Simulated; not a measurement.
Structure data:

```
Ga
1.0
     2.76600    0.00000    0.00000
     0.00000    8.05300    0.00000
    -0.11745    0.00000    3.23003
Ga
4
Cartesian
  1.3536 5.0814 0.8075
  -0.0881 6.9981 2.4225
  2.7366 1.0549 0.8075
  1.2949 2.9716 2.4225
```

### Describe what this structure looks like.

The element is gallium. The atoms follow space group C2/c (No. 15); the Bravais lattice is base-centred monoclinic. The cell holds four atoms. The coordination shell of Ga holds eight Ga at 2.66 to 2.89 Å. The bonds build a three-dimensional framework.

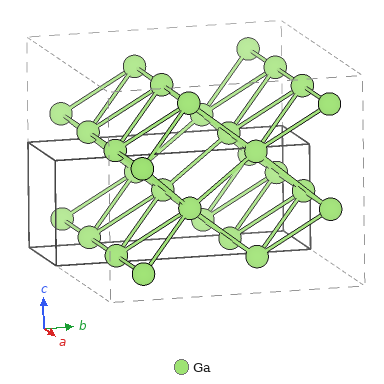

View slightly off an axis, drawn as a ball-and-stick model. One conventional unit cell is drawn solid; the view covers 3×1×2 cells.

Provenance: a measured structure from the Crystallography Open Database. The cell was then strained or its atoms displaced on purpose. It went into a calculation with the program.

The run behind this (2 atoms in its input) took 1.8 min of wall time on one thread of Arm Neoverse V2, with a peak memory of 1.4 GiB. The host was shared, and the program was a development build.
